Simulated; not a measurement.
System: CsCl-type RuAl, space group Pm-3m, 2 atoms in the cell.

```
Ru Al
1.0
     2.99160    0.00000    0.00000
     0.00000    2.99160    0.00000
     0.00000    0.00000    2.99160
Ru Al
1 1
Cartesian
  1.4958 1.4958 1.4958
  0.0000 0.0000 0.0000
```

Level of theory: PBE, built-in PAW, no spin polarisation, no spin-orbit coupling, 9×9×9 k mesh, 420 eV cutoff, Fermi-Dirac smearing of 0.05 eV.

What does the calculation give for the electronic structure? The path is Γ–X–M–Γ–R–X|M–R.

A metal: 3 bands cross the Fermi level along this path. Bands cross the Fermi level on every line of the path. At X the nearest levels lie 1.54 eV below and 0.49 eV above the Fermi level.

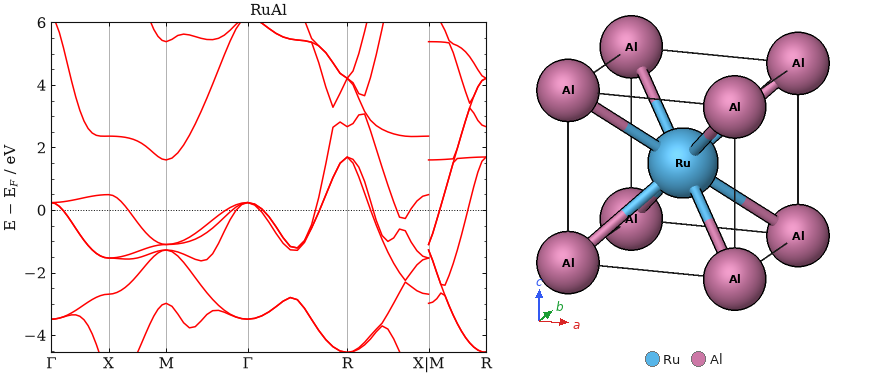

Band structure, beside the structure. Energies are counted from the Fermi level.

Cost: a run of the PBE band structure behind this (2 atoms in its input) took 0.87 s (wall time) on 2 threads of Arm Neoverse V2, with a peak memory of 0.26 GiB. The host was shared, and the program was a development build.
